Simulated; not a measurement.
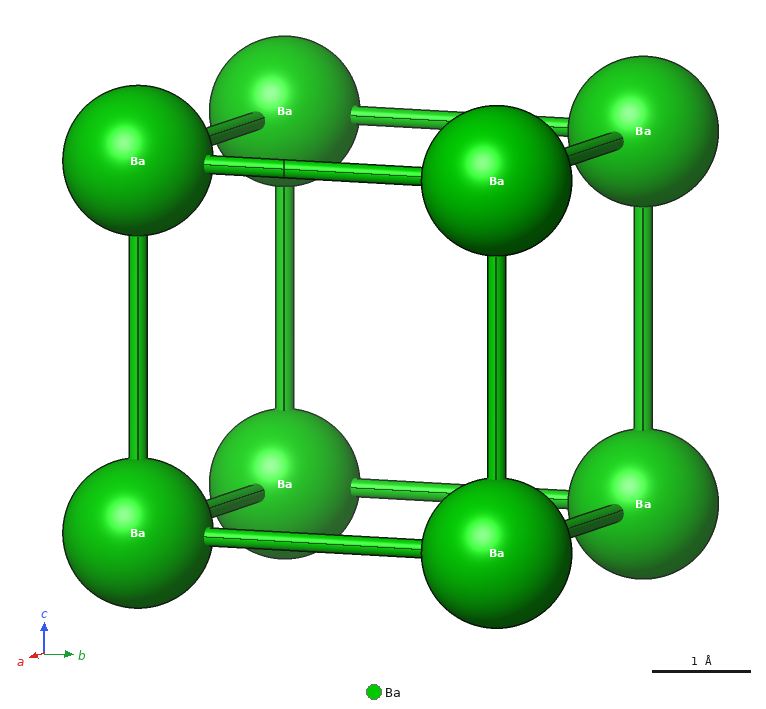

The crystal in a ball-and-stick representation, seen slightly off an axis. Lines trace the edges of the conventional unit cell.

Cell parameters: a = 3.976 Å, b = 3.976 Å, c = 3.859 Å, α = 90.00°, β = 90.00°, γ = 90.00°.

Sticks mark Ba–Ba up to 4.32 Å (cut-off distances).

### How many atoms make up the cell?

1 (barium), counting shared atoms by their share.

### What is the Hermann-Mauguin symbol of the space group?

P4/mmm (No. 123), with Ba on 1a.

### What kind of network do the bonds form?

The bonds build a three-dimensional framework.

The model was built from a structure listed in the Materials Project. The cell was then strained or its atoms displaced on purpose. It went into a calculation with the program.

The PBEsol single point behind this took 5.3 s on one thread (processor not recorded). The program was a development build.
